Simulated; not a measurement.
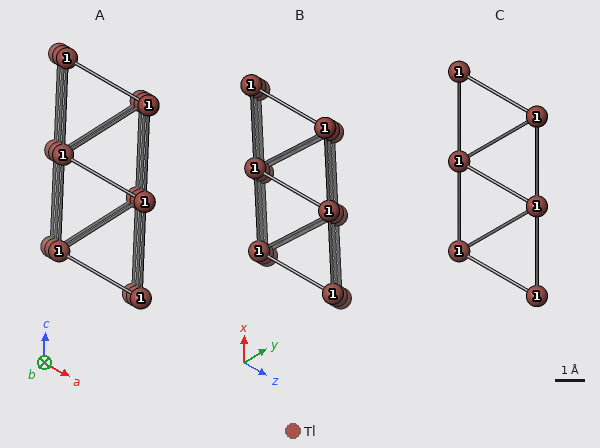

Energy scan for a crystal of Tl (Im-3m), in which the cell is strained equally along x and y, with the atoms kept at their fractional coordinates. x, y and z are the Cartesian axes of the input. A ball-and-stick model of the cell of the calculation, repeated 1 × 2 × 2 with one cell outlined, seen along the b axis.

Theory: DFT r2SCAN, scalar-relativistic, plane waves, PAW. Set-up: plane-wave cutoff 500 eV; k-point mesh 18 × 18 × 18; occupations gaussian; smearing width 0.15 eV; no spin polarisation. Energies (free energies at the smearing named) are counted from the cell as listed in its source, which wasn't relaxed.

Order these geometries by energy, lowest first.

Lowest first: C (the strain 0.00, 0.0 meV/atom), A (the strain 0.10, 69.0 meV/atom), B (the strain −0.10, 226.2 meV/atom). Over the whole scan: of the computed points the lowest is at the strain 0.025, −0.3 meV/atom. At the ends of the scan the energy is 226.2 meV/atom (−0.10) and 69.0 meV/atom (0.10). The unrelaxed reference is under a pressure of 0.9 GPa, which tilts the curve. The distortion takes the space group from Im-3m to I4/mmm. At the strain −0.10 the cell of the drawing goes a 3.362 → 3.142 Å, b 3.362 → 3.142 Å, c 3.362 → 3.142 Å, α 109.5° → 112.4°, β 109.5° → 112.4°, γ 109.5° → 103.7°.

Run times: 6 of the runs behind this (r2SCAN single point) needed 8.8 to 38 s of wall time each (median 30 s), on one thread of Arm Neoverse V1 (where recorded). Some hosts were shared, and the program was a development build.
